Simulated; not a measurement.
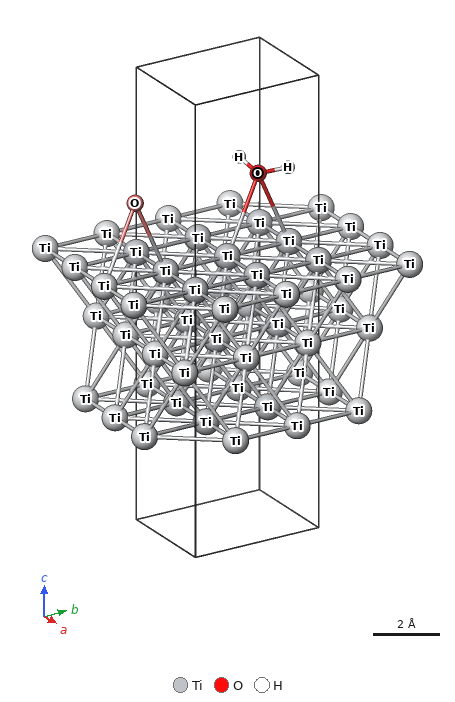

Fig. 1: The input geometry (ball-and-stick view of the cell of the calculation, with the vacuum cut short, seen slightly off an axis; neighbours outside the cell are drawn fainter). An atom can appear more than once, as a periodic image.

# Ti12H2O: geometry relaxation (part 1 of 3)

The run: geometry relaxation of Ti12H2O (slab, 15 atoms in the cell). Method and program: DFT PBE+D3(BJ), scalar-relativistic, plane waves, PAW, no spin polarisation.

The structure derives from an entry of the Crystallography Open Database. The input holds or restrains some coordinates. It belongs to a series of runs on one base structure; here: 1 H2O a cell, tilted, over a bridge Ti-Ti site.

What the program printed:
```
Engine: dft, aarch64-unknown-linux-gnu
Pseudopotentials: kind: paw
Pseudopotential: Ti, paw, valence charge 12, recommended cutoff 420 eV (normal), Ti.paw
Pseudopotential: O, paw, valence charge 6, recommended cutoff 420 eV (normal), O.paw
Pseudopotential: H, paw, valence charge 1, recommended cutoff 420 eV (normal), H.paw
Functional definition: PBE
  parameter kappa = 0.804
  parameter beta = 0.06672455060314922
  exchange = pbe_x(kappa = kappa, mu = beta*pi^2/3)
  correlation = pbe_c(beta = beta)
Crystal: 15 atoms, lattice volume = 650.282 Å³
Basis set: ecut = 420 eV, 12785 PW (Γ), exchange–correlation on 80×80×320 points (8 copies of the dense FFT grid, shifted against one another)
Bands: 92, of which v1, the nominal top of the filled ones, is band 76 counted from 1 (75 counted from 0)
Symmetry: 1 space group operations
Space group: P1 (ITA 1), of the structure as read, at distance tolerance 8.7e-5 Å
k-points: 10 of 16 (time reversal used)
Non-local potential: Ti, projectors of the file, l = 0: 3, l = 1: 2, l = 2: 3, l = 3: 1
Non-local potential: O, projectors of the file, l = 0: 2, l = 1: 2, l = 2: 1
Non-local potential: H, projectors of the file, l = 0: 2, l = 1: 1
PAW form: soft (Blöchl's): semilocal exchange-correlation on the pseudo side does not see the compensation charge
PAW one-centre angular grid: Ti, 590 points (default); XC on 64 Gauss nodes
PAW one-centre angular grid: O, 110 points (default); XC on 64 Gauss nodes
PAW one-centre angular grid: H, 110 points (default); XC on 64 Gauss nodes
Initial density: superposition of atomic densities (neutral atoms: chi_scale 0, normalization atom), corrected by the library's trained network
Initial wavefunctions: pseudopotential atomic-orbital guess
Functional: x = pbe(κ = 0.804, μ = 0.2195149727645171), c = pbe(β = 0.06672455060314922)
SCF iter   1: F=—  HF=-30593.523608 eV  |F-HF|=—  |Δ(HF+E_count)|=         —  Δρ=7.55e-3  dr2=3.91e0  ethr=1.77e-3  p=0.237 e·Å  D=6.61e-2 V/Å  ΔV_dip=-1.52 eV  dr2_dipole=1.38e0  V_vac-E_F(+/−)=2.76/4.28 eV  ⟨swp⟩=9.5  Hψ=4447  notcnv=0
efield: sawtooth ramp at fractional position 0.9845 (placed from the atoms, in the widest stretch of the axis that holds none; the zero of the levels goes with the place), width 0.0400; the density the first Hamiltonian is built on has a dipole p = 0.237 e·Å; the dipole correction subtracts the counter field D = 6.61e-2 V/Å, which shifts the + side's vacuum level by -1.52 eV against the − side's; the planar-averaged density in the ramp window peaks in size at 8.7e-5 e/Å³
preconditioner: auto → LDOS  [metal: Δε(μ)=0.026 eV  Ē_g=2.891 eV  σ=0.100 eV  W_gap=0.15  n_scr=92 (ndim 8)  ℏωp=10.7 eV  f_vac=0.584  D(μ)=21.70/eV (n_scr^D=162)  β→1.0]
SCF iter   2: F=—  HF=-30593.379946 eV  |F-HF|=—  |Δ(HF+E_count)|=   1.44e-1  Δρ=3.99e-3  dr2=2.05e-1  ethr=1.77e-3  p=0.134 e·Å  D=3.74e-2 V/Å  ΔV_dip=-0.86 eV  dr2_dipole=3.01e-2  V_vac-E_F(+/−)=3.69/4.55 eV  ⟨swp⟩=2.4  Hψ=1219  notcnv=0  defer=34
SCF iter   3: F=—  HF=-30593.377391 eV  |F-HF|=—  |Δ(HF+E_count)|=   2.56e-3  Δρ=1.15e-3  dr2=1.95e-2  ethr=1.35e-4  p=0.158 e·Å  D=4.39e-2 V/Å  ΔV_dip=-1.01 eV  dr2_dipole=1.66e-3  V_vac-E_F(+/−)=3.55/4.56 eV  ⟨swp⟩=2.1  Hψ=1375  notcnv=0  defer=33
SCF iter   4: F=—  HF=-30593.376925 eV  |F-HF|=—  |Δ(HF+E_count)|=   4.66e-4  Δρ=4.01e-4  dr2=1.64e-3  ethr=1.28e-5  p=0.160 e·Å  D=4.44e-2 V/Å  ΔV_dip=-1.02 eV  dr2_dipole=8.95e-7  V_vac-E_F(+/−)=3.58/4.60 eV  ⟨swp⟩=2.0  Hψ=1196  notcnv=0  defer=21
SCF iter   5: F=—  HF=-30593.377212 eV  |F-HF|=—  |Δ(HF+E_count)|=   2.87e-4  Δρ=1.71e-4  dr2=2.41e-4  ethr=1.08e-6  p=0.162 e·Å  D=4.52e-2 V/Å  ΔV_dip=-1.04 eV  dr2_dipole=2.40e-7  V_vac-E_F(+/−)=3.57/4.61 eV  ⟨swp⟩=2.8  Hψ=1209  notcnv=0  defer=21
SCF iter   6: F=-30593.377274 eV  HF=-30593.377269 eV  |F-HF|=4.44e-6  |Δ(HF+E_count)|=   5.71e-5  Δρ=4.20e-5  dr2=1.70e-5  ethr=2.63e-8  p=0.164 e·Å  D=4.55e-2 V/Å  ΔV_dip=-1.05 eV  dr2_dipole=1.87e-6  V_vac-E_F(+/−)=3.57/4.62 eV  ⟨swp⟩=24.5  Hψ=9744  notcnv=0
SCF 1 converged in 6 iterations: F = -30593.377274 eV  dr2 = 1.70e-5
  Residual-converged pass: ⟨swp⟩=1.0  Hψ=960  notcnv=0  max |occ|·‖R‖ = 7.0e-9 eV (tolerance 1.0e-8 eV)  dr2=1.70e-5  dr2_onsite=4.88e-7  max |Δocc| = 4.1e-11
  greatest PAW one-centre occupation: 0.999 electrons in one spin orbital (limit 2), on the Ti atom at site 5 (counted from 0), in its partial waves of l = 0
relax step   1: F+E_penalty+E_count = -30593.37727354 eV  Δ(F+E_penalty+E_count) = +0.000e0 eV  max|allowed force component| = 7.427e-1 eV/Å  Δτ_max = 0.0000 Å  (6 SCF iters, dr2 threshold 4.00e-5 eV, accepted)
Initial density: handed on by an earlier stage of this run
Initial wavefunctions: those handed on with the density
iter 1 solved again at ethr=5.11e-4 eV; its pass at ethr=3.10e-3 eV (dr2=7.77e-1 eV) is discarded
SCF iter   1: F=—  HF=-30593.702608 eV  |F-HF|=—  |Δ(HF+E_count)|=         —  Δρ=1.03e-2  dr2=7.81e-1  ethr=5.11e-4  p=0.164 e·Å  D=4.55e-2 V/Å  ΔV_dip=-1.05 eV  dr2_dipole=5.17e-3  V_vac-E_F(+/−)=3.58/4.63 eV  ⟨swp⟩=1.5  Hψ=3357  notcnv=0  defer=18
efield: sawtooth ramp at fractional position 0.9845 (handed on by an earlier solve), width 0.0400; the density the first Hamiltonian is built on has a dipole p = 0.164 e·Å; the dipole correction subtracts the counter field D = 4.55e-2 V/Å, which shifts the + side's vacuum level by -1.05 eV against the − side's; the planar-averaged density in the ramp window peaks in size at 1.1e-6 e/Å³
preconditioner: auto → LDOS  [metal: Δε(μ)=0.013 eV  Ē_g=2.876 eV  σ=0.100 eV  W_gap=0.07  n_scr=92 (ndim 8)  ℏωp=10.7 eV  f_vac=0.586  D(μ)=22.31/eV (n_scr^D=162)  β→1.0]
SCF iter   2: F=—  HF=-30593.660425 eV  |F-HF|=—  |Δ(HF+E_count)|=   4.22e-2  Δρ=4.28e-3  dr2=2.94e-1  ethr=5.11e-4  p=0.253 e·Å  D=7.04e-2 V/Å  ΔV_dip=-1.62 eV  dr2_dipole=3.37e-2  V_vac-E_F(+/−)=3.00/4.62 eV  ⟨swp⟩=3.4  Hψ=1438  notcnv=0  defer=18
SCF iter   3: F=—  HF=-30593.620928 eV  |F-HF|=—  |Δ(HF+E_count)|=   3.95e-2  Δρ=1.17e-3  dr2=2.34e-2  ethr=1.93e-4  p=0.210 e·Å  D=5.84e-2 V/Å  ΔV_dip=-1.34 eV  dr2_dipole=2.37e-3  V_vac-E_F(+/−)=3.27/4.62 eV  ⟨swp⟩=2.4  Hψ=1607  notcnv=0  defer=38
SCF iter   4: F=—  HF=-30593.618398 eV  |F-HF|=—  |Δ(HF+E_count)|=   2.53e-3  Δρ=4.18e-4  dr2=3.16e-3  ethr=1.54e-5  p=0.204 e·Å  D=5.69e-2 V/Å  ΔV_dip=-1.31 eV  dr2_dipole=3.10e-4  V_vac-E_F(+/−)=3.30/4.61 eV  ⟨swp⟩=3.0  Hψ=1611  notcnv=0  defer=38
SCF iter   5: F=—  HF=-30593.618280 eV  |F-HF|=—  |Δ(HF+E_count)|=   1.19e-4  Δρ=1.36e-4  dr2=2.98e-4  ethr=2.08e-6  p=0.205 e·Å  D=5.69e-2 V/Å  ΔV_dip=-1.31 eV  dr2_dipole=5.24e-5  V_vac-E_F(+/−)=3.30/4.61 eV  ⟨swp⟩=2.6  Hψ=1432  notcnv=0  defer=40
SCF iter   6: F=-30593.618295 eV  HF=-30593.618307 eV  |F-HF|=1.24e-5  |Δ(HF+E_count)|=   2.72e-5  Δρ=4.50e-5  dr2=2.57e-5  ethr=2.27e-8  p=0.204 e·Å  D=5.68e-2 V/Å  ΔV_dip=-1.31 eV  dr2_dipole=2.98e-6  V_vac-E_F(+/−)=3.30/4.61 eV  ⟨swp⟩=26.6  Hψ=9766  notcnv=0
SCF 2 converged in 6 iterations: F = -30593.618295 eV  dr2 = 2.57e-5
[... from here on the iterations of each SCF are left out, up to the last one ...]
  Residual-converged pass: ⟨swp⟩=1.0  Hψ=960  notcnv=0  max |occ|·‖R‖ = 7.0e-9 eV (tolerance 1.0e-8 eV)  dr2=2.57e-5  dr2_onsite=9.47e-7  max |Δocc| = 1.1e-10
relax step   2: F+E_penalty+E_count = -30593.61829451 eV  Δ(F+E_penalty+E_count) = -2.410e-1 eV  max|allowed force component| = 1.160e0 eV/Å  Δτ_max = 0.1948 Å  (6 SCF iters, dr2 threshold 3.45e-5 eV, accepted)
efield: sawtooth ramp at fractional position 0.9845 (handed on by an earlier solve), width 0.0400; the density the first Hamiltonian is built on has a dipole p = 0.204 e·Å; the dipole correction subtracts the counter field D = 5.68e-2 V/Å, which shifts the + side's vacuum level by -1.31 eV against the − side's; the planar-averaged density in the ramp window peaks in size at 3.6e-6 e/Å³
preconditioner: auto → LDOS  [metal: Δε(μ)=0.013 eV  Ē_g=2.965 eV  σ=0.100 eV  W_gap=0.07  n_scr=92 (ndim 8)  ℏωp=10.7 eV  f_vac=0.588  D(μ)=21.64/eV (n_scr^D=148)  β→1.0]
SCF 3 converged in 6 iterations: F = -30593.747208 eV  dr2 = 2.01e-5
  Residual-converged pass: ⟨swp⟩=1.0  Hψ=960  notcnv=0  max |occ|·‖R‖ = 7.0e-9 eV (tolerance 1.0e-8 eV)  dr2=2.01e-5  dr2_onsite=8.53e-7  max |Δocc| = 4.1e-11
relax step   3: F+E_penalty+E_count = -30593.74720805 eV  Δ(F+E_penalty+E_count) = -1.289e-1 eV  max|allowed force component| = 1.054e0 eV/Å  Δτ_max = 0.1977 Å  (6 SCF iters, dr2 threshold 8.42e-5 eV, accepted)
efield: sawtooth ramp at fractional position 0.9845 (handed on by an earlier solve), width 0.0400; the density the first Hamiltonian is built on has a dipole p = 0.217 e·Å; the dipole correction subtracts the counter field D = 6.05e-2 V/Å, which shifts the + side's vacuum level by -1.39 eV against the − side's; the planar-averaged density in the ramp window peaks in size at 2.7e-6 e/Å³
preconditioner: auto → LDOS  [metal: Δε(μ)=0.018 eV  Ē_g=3.008 eV  σ=0.100 eV  W_gap=0.10  n_scr=92 (ndim 8)  ℏωp=10.7 eV  f_vac=0.590  D(μ)=22.16/eV (n_scr^D=162)  β→1.0]
SCF 4 converged in 6 iterations: F = -30593.802344 eV  dr2 = 8.35e-6
  Residual-converged pass: ⟨swp⟩=1.1  Hψ=961  notcnv=0  max |occ|·‖R‖ = 6.9e-9 eV (tolerance 1.0e-8 eV)  dr2=8.35e-6  dr2_onsite=3.74e-7  max |Δocc| = 2.7e-11
relax step   4: F+E_penalty+E_count = -30593.80234399 eV  Δ(F+E_penalty+E_count) = -5.514e-2 eV  max|allowed force component| = 5.618e-1 eV/Å  Δτ_max = 0.1906 Å  (6 SCF iters, dr2 threshold 1.00e-4 eV, accepted)
efield: sawtooth ramp at fractional position 0.9845 (handed on by an earlier solve), width 0.0400; the density the first Hamiltonian is built on has a dipole p = 0.206 e·Å; the dipole correction subtracts the counter field D = 5.72e-2 V/Å, which shifts the + side's vacuum level by -1.32 eV against the − side's; the planar-averaged density in the ramp window peaks in size at 2.2e-6 e/Å³
preconditioner: auto → LDOS  [metal: Δε(μ)=0.023 eV  Ē_g=3.017 eV  σ=0.100 eV  W_gap=0.13  n_scr=92 (ndim 8)  ℏωp=10.7 eV  f_vac=0.589  D(μ)=21.05/eV (n_scr^D=148)  β→1.0]
SCF 5 converged in 5 iterations: F = -30593.813845 eV  dr2 = 2.32e-5
  Residual-converged pass: ⟨swp⟩=1.0  Hψ=960  notcnv=0  max |occ|·‖R‖ = 7.1e-9 eV (tolerance 1.0e-8 eV)  dr2=2.32e-5  dr2_onsite=4.47e-7  max |Δocc| = 3.1e-11
relax step   5: F+E_penalty+E_count = -30593.81384487 eV  Δ(F+E_penalty+E_count) = -1.150e-2 eV  max|allowed force component| = 1.403e-1 eV/Å  Δτ_max = 0.1239 Å  (5 SCF iters, dr2 threshold 8.97e-5 eV, accepted)
efield: sawtooth ramp at fractional position 0.9845 (handed on by an earlier solve), width 0.0400; the density the first Hamiltonian is built on has a dipole p = 0.193 e·Å; the dipole correction subtracts the counter field D = 5.37e-2 V/Å, which shifts the + side's vacuum level by -1.24 eV against the − side's; the planar-averaged density in the ramp window peaks in size at 2.5e-6 e/Å³
preconditioner: auto → LDOS  [metal: Δε(μ)=0.030 eV  Ē_g=3.026 eV  σ=0.100 eV  W_gap=0.17  n_scr=92 (ndim 8)  ℏωp=10.7 eV  f_vac=0.589  D(μ)=21.43/eV (n_scr^D=148)  β→1.0]
SCF 6 converged in 8 iterations: F = -30593.808478 eV  dr2 = 4.63e-8
relax step   6: F+E_penalty+E_count = -30593.80847759 eV  Δ(F+E_penalty+E_count) = +5.367e-3 eV  max|allowed force component| = 1.710e-1 eV/Å  Δτ_max = 0.0994 Å  (8 SCF iters, rejected (line search))
efield: sawtooth ramp at fractional position 0.9845 (handed on by an earlier solve), width 0.0400; the density the first Hamiltonian is built on has a dipole p = 0.208 e·Å; the dipole correction subtracts the counter field D = 5.80e-2 V/Å, which shifts the + side's vacuum level by -1.34 eV against the − side's; the planar-averaged density in the ramp window peaks in size at 2.1e-6 e/Å³
preconditioner: auto → LDOS  [metal: Δε(μ)=0.029 eV  Ē_g=3.027 eV  σ=0.100 eV  W_gap=0.16  n_scr=92 (ndim 8)  ℏωp=10.7 eV  f_vac=0.589  D(μ)=21.26/eV (n_scr^D=148)  β→1.0]
SCF 7 converged in 8 iterations: F = -30593.820348 eV  dr2 = 1.49e-8
relax step   7: F+E_penalty+E_count = -30593.82034807 eV  Δ(F+E_penalty+E_count) = -6.503e-3 eV  max|allowed force component| = 6.132e-2 eV/Å  Δτ_max = 0.0497 Å  (8 SCF iters, accepted)
SCF iter   1: F=—  HF=-30593.821747 eV  |F-HF|=—  |Δ(HF+E_count)|=         —  Δρ=9.59e-4  dr2=6.38e-3  ethr=6.08e-5  p=0.194 e·Å  D=5.40e-2 V/Å  ΔV_dip=-1.24 eV  dr2_dipole=1.44e-3  V_vac-E_F(+/−)=3.37/4.61 eV  ⟨swp⟩=3.0  Hψ=1551  notcnv=0  defer=29
efield: sawtooth ramp at fractional position 0.9845 (handed on by an earlier solve), width 0.0400; the density the first Hamiltonian is built on has a dipole p = 0.194 e·Å; the dipole correction subtracts the counter field D = 5.40e-2 V/Å, which shifts the + side's vacuum level by -1.24 eV against the − side's; the planar-averaged density in the ramp window peaks in size at 2.3e-6 e/Å³
preconditioner: auto → LDOS  [metal: Δε(μ)=0.037 eV  Ē_g=3.016 eV  σ=0.100 eV  W_gap=0.20  n_scr=92 (ndim 8)  ℏωp=10.7 eV  f_vac=0.589  D(μ)=21.25/eV (n_scr^D=148)  β→1.0]
SCF iter   2: F=—  HF=-30593.821798 eV  |F-HF|=—  |Δ(HF+E_count)|=   5.09e-5  Δρ=3.30e-4  dr2=1.65e-3  ethr=4.20e-6  p=0.200 e·Å  D=5.56e-2 V/Å  ΔV_dip=-1.28 eV  dr2_dipole=2.20e-4  V_vac-E_F(+/−)=3.33/4.61 eV  ⟨swp⟩=3.1  Hψ=1440  notcnv=0  defer=29
SCF iter   3: F=—  HF=-30593.821580 eV  |F-HF|=—  |Δ(HF+E_count)|=   2.18e-4  Δρ=1.12e-4  dr2=1.83e-4  ethr=1.08e-6  p=0.198 e·Å  D=5.50e-2 V/Å  ΔV_dip=-1.27 eV  dr2_dipole=6.52e-7  V_vac-E_F(+/−)=3.35/4.61 eV  ⟨swp⟩=3.2  Hψ=1466  notcnv=0  defer=29
SCF iter   4: F=—  HF=-30593.821556 eV  |F-HF|=—  |Δ(HF+E_count)|=   2.44e-5  Δρ=2.76e-5  dr2=7.21e-6  ethr=1.21e-7  p=0.197 e·Å  D=5.50e-2 V/Å  ΔV_dip=-1.27 eV  dr2_dipole=6.70e-8  V_vac-E_F(+/−)=3.35/4.61 eV  ⟨swp⟩=2.8  Hψ=1543  notcnv=0  defer=29
SCF iter   5: F=—  HF=-30593.821662 eV  |F-HF|=—  |Δ(HF+E_count)|=   1.07e-4  Δρ=9.16e-6  dr2=9.18e-7  ethr=4.75e-9  p=0.197 e·Å  D=5.49e-2 V/Å  ΔV_dip=-1.27 eV  dr2_dipole=2.43e-8  V_vac-E_F(+/−)=3.35/4.61 eV  ⟨swp⟩=2.5  Hψ=1583  notcnv=0  defer=29
SCF iter   6: F=—  HF=-30593.821663 eV  |F-HF|=—  |Δ(HF+E_count)|=   4.60e-7  Δρ=3.60e-6  dr2=1.53e-7  ethr=6.04e-10  p=0.197 e·Å  D=5.49e-2 V/Å  ΔV_dip=-1.27 eV  dr2_dipole=1.09e-8  V_vac-E_F(+/−)=3.35/4.61 eV  ⟨swp⟩=2.2  Hψ=1242  notcnv=0  defer=29
SCF iter   7: F=-30593.821663 eV  HF=-30593.821663 eV  |F-HF|=4.59e-9  |Δ(HF+E_count)|=   1.11e-7  Δρ=1.34e-6  dr2=1.70e-8  ethr=6.58e-11  p=0.197 e·Å  D=5.49e-2 V/Å  ΔV_dip=-1.27 eV  dr2_dipole=6.12e-10  V_vac-E_F(+/−)=3.35/4.61 eV  ⟨swp⟩=20.1  Hψ=7023  notcnv=0
SCF 8 converged in 7 iterations: F = -30593.821663 eV  dr2 = 1.70e-8
relax step   8: F+E_penalty+E_count = -30593.82166276 eV  Δ(F+E_penalty+E_count) = -1.315e-3 eV  max|allowed force component| = 2.445e-2 eV/Å  Δτ_max = 0.0329 Å  (7 SCF iters, accepted)
```

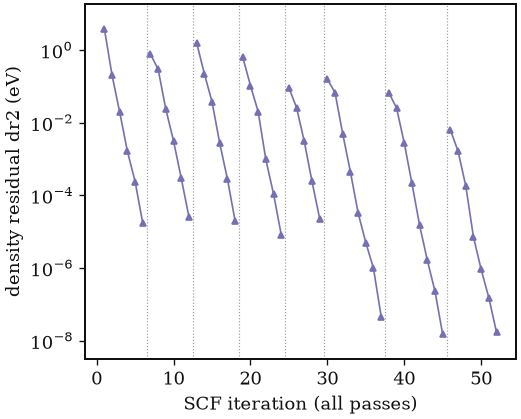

Fig. 2: Convergence of the self-consistent field: density residual dr2 against the SCF iteration. The dotted lines part the SCF passes of the relaxation: geometry steps, rejected trials and re-solves on a re-selected basis. The 8 passes take 5 to 8 iterations each, 52 in all.

Cost: the PBE+D3(BJ) relaxation behind this (15 atoms in its input) took 3 min of wall time on 4 threads of Arm Neoverse V1, with a peak memory of 1.6 GiB. The command was `dft run input.yaml --threads 4 --pin off --max-ram 10240MiB --backend cpu --events-out ev --progress --plain --runs-dir out`. The host was shared with other jobs. The program was a development build.
